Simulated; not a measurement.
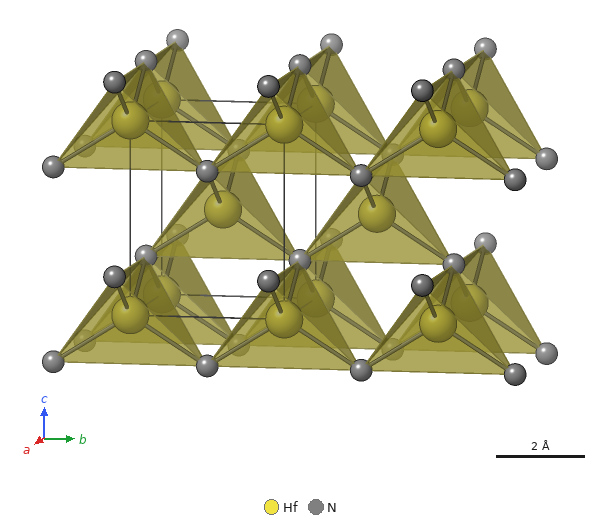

Fig. 1: The structure (polyhedral view of the cell 2 times as large as that of the calculation, set on its symmetry axes, repeated 1 × 2 × 1, seen slightly off an axis; polyhedra are completed across the faces of the cell). An atom can appear more than once, as a periodic image.

**Single-point calculation, with input and output: HfN**

The run: single-point calculation of HfN (I-4m2, 2 atoms in the cell). Method and program: DFT PBEsol, scalar-relativistic, plane waves, PAW, no spin polarisation.

The structure derives from a Materials Project entry. It belongs to a series of runs on one base structure; here: strain +0.040 along x and y, -0.080 along z, atoms carried along.

Input file:
```yaml
crystal:
  lattice:
    - [0.0, 2.55301488, 2.25843624]
    - [2.55301488, 0.0, 2.25843624]
    - [2.55301488, 2.55301488, 0.0]
  atoms:
    - { symbol: Hf, position: [0.0, 0.0, 0.0] }
    - { symbol: "N", position: [0.75, 0.75, 0.75] }
basis:
  ecutwfc: 420
kpoints:
  mp_grid: { grid: [16, 16, 16] }
hamiltonian:
  xc: pbesol
scf:
  occupations: { method: gaussian, width: 0.15 }
output:
  forces: true
  stress: true
  eigenvalues: true
  write_density: true
  write_potential: true
  elf: true
  volumetric_format: npy
```

Launch command:
```bash
dft run input.yaml --threads 1 --pin off --max-ram 2560MiB --backend cpu --events-out ev --progress --plain --runs-dir out
```

Log:
```
Engine: dft, x86_64-unknown-linux-gnu
Pseudopotentials: kind: paw
Pseudopotential: Hf, paw, valence charge 26, recommended cutoff 420 eV (normal), Hf.paw
Pseudopotential: N, paw, valence charge 5, recommended cutoff 420 eV (normal), N.paw
Functional definition: PBEsol
  exchange = pbesol_x
  correlation = pbesol_c
Crystal: 2 atoms, lattice volume = 29.440 Å³
Basis set: ecut = 420 eV, 587 PW (Γ), exchange–correlation on 48×48×50 points (8 copies of the dense FFT grid, shifted against one another)
Bands: 20, of which v1, the nominal top of the filled ones, is band 16 counted from 1 (15 counted from 0)
Symmetry: 8 space group operations
Space group: I-4m2 (ITA 119), of the structure as read, at distance tolerance 3.1e-5 Å
k-points: 349 of 4096 (time reversal used)
Non-local potential: Hf, projectors of the file, l = 0: 3, l = 1: 2, l = 2: 2, l = 3: 3
Non-local potential: N, projectors of the file, l = 0: 2, l = 1: 2, l = 2: 1
PAW form: soft (Blöchl's): semilocal exchange-correlation on the pseudo side does not see the compensation charge
PAW frozen core: Hf, regenerated for the run's functional, and the local potential with it (the file was generated under x = pbe(κ = 0.804, μ = 0.2195149727645171), c = pbe(β = 0.06672455060314922))
PAW frozen core: N, regenerated for the run's functional, and the local potential with it (the file was generated under x = pbe(κ = 0.804, μ = 0.2195149727645171), c = pbe(β = 0.06672455060314922))
PAW one-centre angular grid: Hf, 590 points (default); XC on 64 Gauss nodes
PAW one-centre angular grid: N, 110 points (default); XC on 64 Gauss nodes
Initial density: superposition of atomic densities (neutral atoms: chi_scale 0, normalization atom), corrected by the library's trained network
Initial wavefunctions: pseudopotential atomic-orbital guess
Functional: x = pbesol(κ = 0.804, μ = 0.12345679012345678), c = pbesol(β = 0.046)
SCF iter   1: F=—  HF=-15979.467947 eV  |F-HF|=—  |Δ(HF+E_count)|=         —  Δρ=1.70e-2  dr2=9.33e-2  ethr=1.77e-3  ⟨swp⟩=4.2  Hψ=26839  notcnv=0
preconditioner: auto → Kerker (q_TF=auto, 2.752 Å⁻¹)  [metal: Δε(μ)=0.018 eV  Ē_g=18.220 eV  σ=0.150 eV  W_gap=0.07  n_scr=12 (ndim 8)  ℏωp=36.9 eV  f_vac=0.002  D(μ)=0.63/eV (n_scr^D=0)]
SCF iter   2: F=—  HF=-15979.446630 eV  |F-HF|=—  |Δ(HF+E_count)|=   2.13e-2  Δρ=3.32e-3  dr2=3.33e-3  ethr=3.01e-4  ⟨swp⟩=1.4  Hψ=9986  notcnv=0  defer=34
SCF iter   3: F=—  HF=-15979.446413 eV  |F-HF|=—  |Δ(HF+E_count)|=   2.16e-4  Δρ=1.65e-3  dr2=6.08e-4  ethr=1.07e-5  ⟨swp⟩=2.8  Hψ=11120  notcnv=0  defer=34
SCF iter   4: F=—  HF=-15979.446516 eV  |F-HF|=—  |Δ(HF+E_count)|=   1.03e-4  Δρ=7.38e-4  dr2=1.66e-4  ethr=1.96e-6  ⟨swp⟩=2.0  Hψ=11345  notcnv=0  defer=34
SCF iter   5: F=—  HF=-15979.446425 eV  |F-HF|=—  |Δ(HF+E_count)|=   9.06e-5  Δρ=2.85e-4  dr2=2.67e-5  ethr=5.37e-7  ⟨swp⟩=2.4  Hψ=12551  notcnv=0  defer=34
SCF iter   6: F=—  HF=-15979.446429 eV  |F-HF|=—  |Δ(HF+E_count)|=   3.94e-6  Δρ=1.01e-4  dr2=3.02e-6  ethr=8.62e-8  ⟨swp⟩=2.1  Hψ=11595  notcnv=0  defer=34
SCF iter   7: F=—  HF=-15979.446429 eV  |F-HF|=—  |Δ(HF+E_count)|=   4.50e-7  Δρ=2.86e-5  dr2=1.82e-7  ethr=9.75e-9  ⟨swp⟩=2.0  Hψ=10833  notcnv=0  defer=34
SCF iter   8: F=-15979.446429 eV  HF=-15979.446429 eV  |F-HF|=4.93e-9  |Δ(HF+E_count)|=   1.34e-7  Δρ=6.73e-6  dr2=1.27e-8  ethr=3.23e-10  ⟨swp⟩=9.9  Hψ=46888  notcnv=0
SCF 1 converged in 8 iterations: F = -15979.446429 eV  dr2 = 1.27e-8
  Residual-converged pass: ⟨swp⟩=1.0  Hψ=8380  notcnv=0  max |occ|·‖R‖ = 7.1e-9 eV (tolerance 1.0e-8 eV)  dr2=1.27e-8  dr2_onsite=2.35e-8  max |Δocc| = 4.8e-11
  greatest PAW one-centre occupation: 0.998 electrons in one spin orbital (limit 2), on the Hf atom at site 0 (counted from 0), in its partial waves of l = 3
SCF converged after 8 iterations
Free energy (F): -15979.446429 eV
Harris-Foulkes:  -15979.446429 eV  (|F-HF|=4.93e-9)
Internal energy: -15979.439427 eV  (E = F + TS)
E sigma→0 (E₀):  -15979.442928 eV
Entropy (-TS):   -0.007002 eV (-3.501 meV/atom)
Fermi energy:    17.839709 eV
--- Per-component energies (eV) ---
  E_band       = 4.253002
  E_kinetic    = 552.843078
  E_local      = -5630.821005  (includes V_loc(G=0)·N_el)
  E_nonlocal   = -1192.280550
  E_hartree    = 2607.666333
  E_xc         = -356.862694
  E_vxc        = -341.556157  (∫ρ·V_xc dr)
  E_paw        = -6929.612405  (= ΣΔE_a)
  E_vpaw       = 1400.736823  (= ΣTr[D̂ρ^β])
  E_aug_tail   = 0.000089  (compensation charges beyond the density's cutoff)
  E_ewald      = -5031.651463
  E_core_change = 1.279190  (= ΣΔE_core)
  E_smearing   = -0.007002  (= −TS)
  E_closure    = -0.000000  (closes the sum)
  Σ components = -15979.446429   (vs F -15979.446429, Δ=0.00e0)
--- Forces (eV/Å), atoms counted from 1 ---
  atom   1  Hf    -0.00000000     0.00000000    -0.00000000
  atom   2  N      0.00000000     0.00000000     0.00000000
  max |Σ_I F_I| component: 1.67e-16 eV/Å
--- Stress (GPa, compression-positive) ---
       -9.947804       0.000000      -0.000000
       -0.000000      -9.947804       0.000000
        0.000000       0.000000       4.877476
  P = ⅓ Tr σ = -5.0060 GPa (-50.060 kbar)
--- Band table (eV; the first three rows and the last of 349) ---
  k-point 0: bands = ["-44.6956", "-13.2877", "-13.2601", "-13.2601", "1.5555", "5.3520", "5.3520", "5.3567", "5.4206", "5.4206", "5.4297", "5.4966", "12.3320", "12.3320", "12.6057", "17.0676", "19.1972", "20.6724", "23.6833", "23.6833"]
  k-point 1: bands = ["-44.6948", "-13.2992", "-13.2691", "-13.2638", "1.6032", "5.3521", "5.3530", "5.3576", "5.4190", "5.4201", "5.4285", "5.4986", "12.2662", "12.3546", "12.6025", "17.2828", "19.1591", "20.5824", "23.6842", "23.7939"]
  k-point 2: bands = ["-44.6924", "-13.3481", "-13.2783", "-13.2744", "1.7373", "5.3523", "5.3560", "5.3603", "5.4146", "5.4179", "5.4262", "5.5038", "12.0620", "12.4152", "12.6674", "17.8314", "19.0873", "20.3848", "23.5963", "24.0605"]
  k-point 348: bands = ["-44.6605", "-13.7440", "-13.4773", "-13.4773", "2.9526", "5.3777", "5.3820", "5.3820", "5.4009", "5.4055", "5.4055", "5.4660", "11.0511", "13.9815", "13.9815", "17.2251", "19.9996", "21.7913", "22.3871", "22.3871"]
```

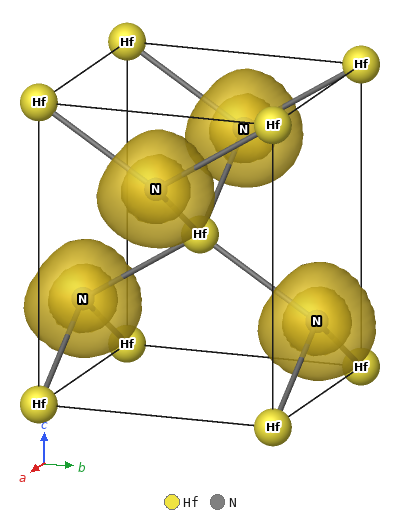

Fig. 2: Isosurface of the electron localisation function at 0.75 (yellow), seen slightly off an axis. Only the valence region is drawn (cores and ρ < 0.01 e/Å³ removed). Sticks mark near contacts. The outline is the cell set on symmetry axes. Along the contacts the grid gives the following. Hf–N (2.13 Å): the ELF peaks at about 0.80 in the valence shell of N, 0.6 Å from its nucleus, and drops to about 0.20 between the two atoms (a polar contact without a shared pair, in a metal). The fields are those of the smooth PAW valence density.

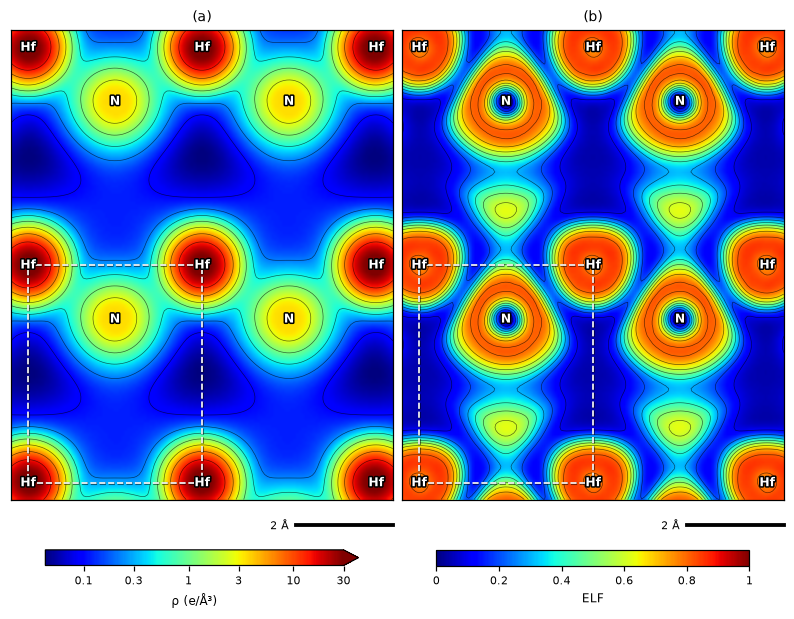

Fig. 3: (a) valence pseudo-density; (b) electron localisation function on the (100) plane of the conventional cell. Atoms in the plane: Hf and N. Hf–N (2.13 Å): the density is about 0.74 e/Å³ at the midpoint; the ELF peaks at about 0.80 in the valence shell of N, 0.6 Å from its nucleus, and drops to about 0.20 between the two atoms; a polar contact without a shared pair, in a metal. Away from the nuclei the density in this plane falls to 0.04 e/Å³ at its lowest. 5. The strong features right at Hf lie inside the PAW spheres (semicore, d or f shells) and say nothing about bonding.

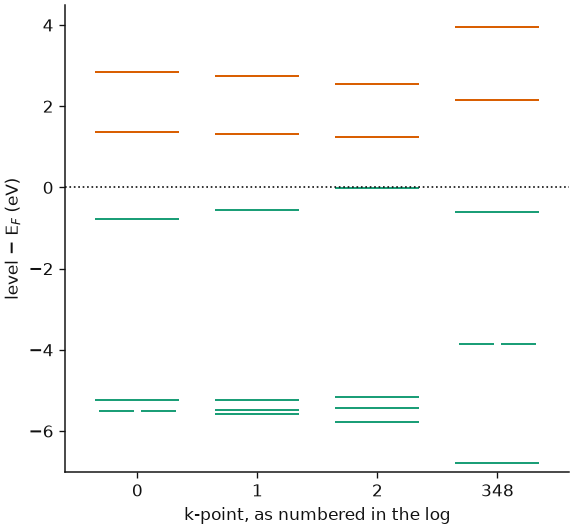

Fig. 4: Kohn–Sham levels near the Fermi level (dotted) at the few k-points that the log prints; levels within 0.02 eV of each other stand side by side. The system is metallic on the full mesh.

Key numbers:

| quantity | value |
| --- | --- |
| outcome | converged |
| space group (tolerance 0.01 Å) | I-4m2 (119) |
| electrons treated | 31 |
| free energy | −15979.4464 eV |
| Fermi energy | 17.840 eV |
| gap on the k-point mesh | none (metallic) |
| pressure | −5.01 GPa |
| largest force (length of the vector) | under 0.001 eV/Å |
| hardware | 1 thread of Intel Xeon @ 2.70GHz, 189 GiB of memory available, shared host |
| wall time | 21 s |
| peak memory | 0.5 GiB |

Notes:

Spin–orbit coupling is left out, which matters for Hf. The cell holds an odd number of electrons but the run has no spin polarisation.
